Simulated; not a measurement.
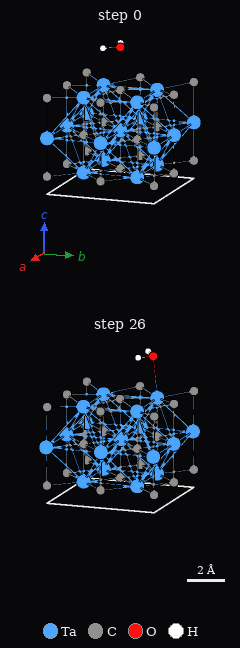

The structure of a slab of composition Ta12H2C12O (cut from the Fm-3m phase) before (top) and after (bottom) a constrained relaxation, at one scale.

The picture is a ball-and-stick view of the cell of the calculation, outlined in the plane, without the vacuum (origin shifted), seen slightly off an axis.

Case: 1 H2O a cell, flat, over a top C site. The slab is the (1 0 0) face of TaC with H2O on it. 8 atoms are held fixed.

Level of theory: DFT PBE+D3(BJ), scalar-relativistic, plane waves, PAW.

Input
```yaml
crystal:
  lattice:
    - [6.2855222178, 0.0, 0.0]
    - [0.0, 6.2855222178, 0.0]
    - [0.0, 0.0, 22.4445353835]
  atoms:
    - { symbol: Ta, position: [0.25, 0.25, 0.3564341994] }
    - { symbol: Ta, position: [0.25, 0.75, 0.3564341994] }
    - { symbol: Ta, position: [0.75, 0.25, 0.3564341994] }
    - { symbol: Ta, position: [0.75, 0.75, 0.3564341994] }
    - { symbol: C, position: [0.5, 0.5, 0.3564341994] }
    - { symbol: C, position: [0.5, 0.0, 0.3564341994] }
    - { symbol: C, position: [0.0, 0.5, 0.3564341994] }
    - { symbol: C, position: [0.0, 0.0, 0.3564341994] }
    - { symbol: Ta, position: [0.5, 0.5, 0.4528670454] }
    - { symbol: Ta, position: [0.5, 0.0, 0.4528670454] }
    - { symbol: Ta, position: [0.0, 0.5, 0.4528670454] }
    - { symbol: Ta, position: [0.0, 0.0, 0.4528670454] }
    - { symbol: C, position: [0.75, 0.75, 0.451427713] }
    - { symbol: C, position: [0.75, 0.25, 0.451427713] }
    - { symbol: C, position: [0.25, 0.75, 0.451427713] }
    - { symbol: C, position: [0.25, 0.25, 0.451427713] }
    - { symbol: Ta, position: [0.75, 0.75, 0.5457345704] }
    - { symbol: Ta, position: [0.75, 0.25, 0.5457345704] }
    - { symbol: Ta, position: [0.25, 0.75, 0.5457345704] }
    - { symbol: Ta, position: [0.25, 0.25, 0.5457345704] }
    - { symbol: C, position: [0.0, 0.0, 0.5549179794] }
    - { symbol: C, position: [0.0, 0.5, 0.5549179794] }
    - { symbol: C, position: [0.5, 0.0, 0.5549179794] }
    - { symbol: C, position: [0.5, 0.5, 0.5549179794] }
    - { symbol: O, position: [0.0, 0.0, 0.6627393247] }
    - { symbol: H, position: [0.089223952, -0.1298357287, 0.6627393247] }
    - { symbol: H, position: [-0.1480614033, -0.0538595956, 0.6627393247] }
basis:
  ecutwfc: 420
kpoints:
  mp_grid: { grid: [3, 3, 1] }
hamiltonian:
  xc: pbe
  dispersion: d3bj
scf:
  occupations: { method: gaussian, width: 0.1 }
output:
  forces: true
  eigenvalues: true
  write_density: true
  write_potential: true
  elf: true
  volumetric_format: npy
relax:
  adjacent_minimum: "off"
  f_tol: 0.04
  max_steps: 100
  constraints: [{ sites: [0, 1, 2, 3, 4, 5, 6, 7] }]
efield:
  axis: 3
  dipole_correction: true
  ramp_width: 0.04
```

Run as
```bash
dft run input.yaml --threads 4 --pin off --max-ram 10240MiB --backend cpu --events-out ev --progress --plain --runs-dir out
```

**What changed between the two?**

The largest moves, 2.08 Å, are those of O25 and H26. O25 goes within the plane. Largest moves by element: O 2.08 Å, H 2.07 Å, Ta 0.05 Å, C 0.02 Å. The lattice vectors keep their values. Near-neighbour distances that change, for instance: Ta18–O25 3.440 → 2.358 Å, Ta10–Ta12 3.143 → 3.217 Å, Ta10–Ta12 (another image) 3.143 → 3.069 Å, Ta9–Ta11 3.143 → 3.215 Å. New near contacts form, among them: Ta18–O25 (3.44 → 2.36 Å). Among the angles between lasting bonds that change: Ta9–C13–Ta11 90.0° → 87.3°, Ta9–C13–Ta10 90.0° → 92.7°. After 26 geometry steps the energy has fallen by 1.250 eV per cell of the calculation. The largest force component left free by the constraints goes from 1.5 to 0.015 eV/Å.

Limits of the set-up: the periodic images lie only 6.3 Å apart, so the values are limited by the cell's size.

Cost: the PBE+D3(BJ) relaxation behind this (27 atoms in its input) needed 20 min of wall time on 4 threads of Intel Xeon at 2.5 GHz (Skylake/Cascade Lake), with a peak memory of 2.5 GiB. The host was shared, so the time is rough. The program was a development build.
